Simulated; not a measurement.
# BN: 7 runs along one coordinate

System: BN (4 atoms in the cell).
Method: DFT PBE+D3(BJ), scalar-relativistic, plane waves, PAW, no spin polarisation.

The 7 runs differ only in the geometry, by a shift of atoms along one path in a fixed cell. The shift s is measured from run 4: B2 moves along the Cartesian direction (−1.00, 0.00, 0.00), and B1, N3 and N4 with it in fixed proportion. The structure derives from an entry of the Crystallography Open Database.

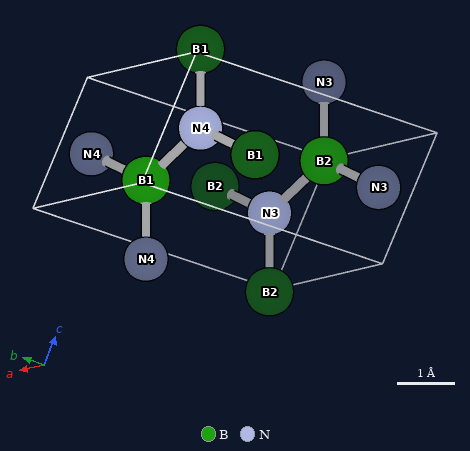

Figure 1. The structure of run 4 (ball-and-stick view of the cell of the calculation, set on other vectors, seen at an oblique angle; neighbours outside the cell are drawn fainter; atoms are numbered from 1 in the order of the input).

**Input of run 4**
```yaml
crystal:
  lattice:
    - [2.5064381059, 0.0, 0.0]
    - [-1.253219053, 2.1706390727, 0.0]
    - [0.0, 0.0, 6.6168468515]
  atoms:
    - { symbol: B, position: [0.3632562745, 0.6666666667, 0.25] }
    - { symbol: B, position: [0.6367437255, 0.3333333333, 0.75] }
    - { symbol: "N", position: [0.3034466934, 0.6666666667, 0.75] }
    - { symbol: "N", position: [0.6965533066, 0.3333333333, 0.25] }
basis:
  ecutwfc: 420
kpoints:
  mp_grid: { grid: [12, 12, 4] }
hamiltonian:
  xc: pbe
  dispersion: d3bj
scf:
  occupations: { method: gaussian, width: 0.05 }
output:
  forces: true
  stress: true
  eigenvalues: true
```

Command:
```bash
dft run input.yaml --threads 2 --pin off --max-ram 5120MiB --backend cpu --events-out ev --progress --plain --runs-dir out
```

Lattice vectors (Å) and fractional positions of run 4:
```
   2.506438    0.000000    0.000000
  -1.253219    2.170639    0.000000
   0.000000    0.000000    6.616847
B   0.363256  0.666667  0.250000
B   0.636744  0.333333  0.750000
N   0.303447  0.666667  0.750000
N   0.696553  0.333333  0.250000
```

Run 5 differs from it as follows:
```diff
-    - { symbol: B, position: [0.3632562745, 0.6666666667, 0.25] }
-    - { symbol: B, position: [0.6367437255, 0.3333333333, 0.75] }
-    - { symbol: "N", position: [0.3034466934, 0.6666666667, 0.75] }
-    - { symbol: "N", position: [0.6965533066, 0.3333333333, 0.25] }
+    - { symbol: B, position: [0.3782177451, 0.6666666667, 0.25] }
+    - { symbol: B, position: [0.6217822549, 0.3333333333, 0.75] }
+    - { symbol: "N", position: [0.2885033735, 0.6666666667, 0.75] }
+    - { symbol: "N", position: [0.7114966265, 0.3333333333, 0.25] }
```

**Results, with one run withheld**

```csv
run,shift s of B2 (Å),"free energy per atom, from the lowest run given (meV)",pressure (GPa),gap on the mesh (eV),force along the path (eV/Å)
1,−0.3750,3.48,0.04,3.48,0.075
2,−0.2250,0.97,0.01,3.77,0.052
3,−0.0375,0.00,−0.01,4.13,−0.014
4,0.0000,0.20,−0.01,4.00,−0.028
5,0.0375,?,?,?,?
6,0.1500,2.12,0.02,3.59,−0.069
7,0.1875,2.78,0.03,3.53,−0.073
```

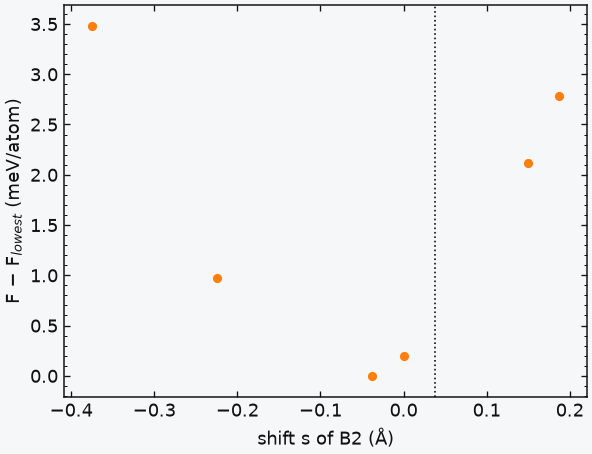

Figure 2. Free energy per atom of the runs given; the dotted line marks run 5.

Estimate the energy of run 5 from the others.

A cubic polynomial in the coordinate, fitted to the 6 runs given, misses them by at most 0.07 meV per atom. With x = s + 0.0500, it reads F = 0.016094 + 1.5399 x + 40.976 x² + 10.392 x³ (meV per atom). At run 5 it gives 0.47 meV per atom, and the run itself gives 0.53. The slope of the fit gives a force −dF/ds of −0.036 eV/Å along the path (summed over the atoms that move), and the printed forces give −0.041 eV/Å. The fit has its minimum at s = −0.0689 Å. The gap on the mesh lies between 3.48 eV (run 1) and 4.13 eV (run 3); run 5 has 3.88 eV. These are gaps of this functional on this mesh, which can miss the band edges; they aren't the measured gap.

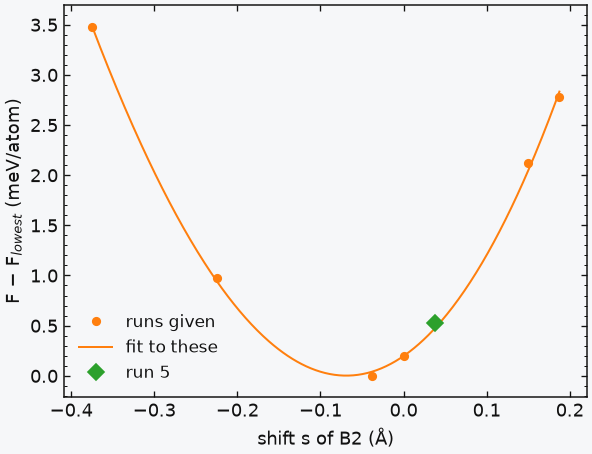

Figure 3. The fit and the withheld run.

**Output, shortened to warnings, some set-up lines, iterations and results (run 5)**
```
Basis set: ecut = 420 eV, 713 PW (Γ), exchange–correlation on 36×36×90 points (8 copies of the dense FFT grid, shifted against one another)
Symmetry: 4 space group operations
k-points: 222 of 576
Initial density: superposition of atomic densities (neutral atoms: chi_scale 0, normalization atom), corrected by the library's trained network
[...]
SCF iter   1: F=—  HF=-1085.368392 eV  |F-HF|=—  |Δ(HF+E_count)|=         —  Δρ=1.49e-3  dr2=2.18e-4  ethr=1.77e-3  ⟨swp⟩=6.7  Hψ=16255  notcnv=0
SCF iter   2: F=—  HF=-1085.369453 eV  |F-HF|=—  |Δ(HF+E_count)|=   1.06e-3  Δρ=7.41e-4  dr2=4.18e-5  ethr=1.36e-6  ⟨swp⟩=2.1  Hψ=6095  notcnv=0
SCF iter   3: F=—  HF=-1085.369749 eV  |F-HF|=—  |Δ(HF+E_count)|=   2.96e-4  Δρ=3.45e-4  dr2=8.77e-6  ethr=2.61e-7  ⟨swp⟩=2.0  Hψ=4189  notcnv=0
SCF iter   4: F=-1085.369832 eV  HF=-1085.369831 eV  |F-HF|=2.48e-7  |Δ(HF+E_count)|=   8.23e-5  Δρ=1.80e-5  dr2=4.05e-8  ethr=5.48e-8  ⟨swp⟩=2.0  Hψ=4424  notcnv=0
SCF iter   5: F=-1085.369832 eV  HF=-1085.369832 eV  |F-HF|=1.06e-8  |Δ(HF+E_count)|=   2.64e-7  Δρ=4.00e-6  dr2=2.90e-9  ethr=2.53e-10  ⟨swp⟩=2.0  Hψ=4434  notcnv=0
SCF iter   6: F=-1085.369832 eV  HF=-1085.369832 eV  |F-HF|=8.84e-11  |Δ(HF+E_count)|=   1.22e-8  Δρ=5.29e-7  dr2=6.51e-11  ethr=1.82e-11  ⟨swp⟩=1.2  Hψ=8415  notcnv=0
SCF 1 converged in 6 iterations: F = -1085.369832 eV  dr2 = 6.51e-11
SCF converged after 6 iterations
Free energy (F): -1085.369832 eV
Harris-Foulkes:  -1085.369832 eV  (|F-HF|=8.84e-11)
Internal energy: -1085.369832 eV  (E = F + TS)
E sigma→0 (E₀):  -1085.369832 eV
Fermi energy:    6.794419 eV
--- Per-component energies (eV) ---
  E_band       = -37.512143
  E_kinetic    = 366.654734
  E_local      = -688.968145  (includes V_loc(G=0)·N_el)
  E_nonlocal   = 115.601765
  E_hartree    = 221.816275
  E_xc         = -184.393230
  E_vxc        = -228.773015  (∫ρ·V_xc dr)
  E_paw        = -413.613034  (= ΣΔE_a)
  E_vpaw       = -45.660357  (= ΣTr[D̂ρ^β])
  E_aug_tail   = 0.000198  (compensation charges beyond the density's cutoff)
  E_ewald      = -501.902356
  E_disp       = -0.566038  (pairwise vdW)
  E_smearing   = -0.000000  (= −TS)
  E_closure    = -0.000000  (closes the sum)
  Σ components = -1085.369832   (vs F -1085.369832, Δ=0.00e0)
--- Forces (eV/Å), atoms counted from 1 ---
  atom   1  B     -0.00943349     0.00252104     0.00000000
  atom   2  B      0.00943349    -0.00252104     0.00000000
  atom   3  N      0.01115878     0.00692971     0.00000000
  atom   4  N     -0.01115878    -0.00692971     0.00000000
  max |Σ_I F_I| component: 0.00e0 eV/Å
--- Stress (GPa, compression-positive) ---
       -0.049808       0.158588       0.000000
        0.158588      -0.046407       0.000000
        0.000000       0.000000       0.094158
  P = ⅓ Tr σ = -0.0007 GPa (-0.007 kbar)
```

Time and hardware: 7 timed runs behind this (PBE+D3(BJ) single point; inputs of 4 atoms) needed 8.6 to 13 s of wall time each (median 10 s), on 2 threads of Intel Xeon at 2.5 GHz (Skylake/Cascade Lake). The hosts were shared, so the times are rough. The program was a development build.
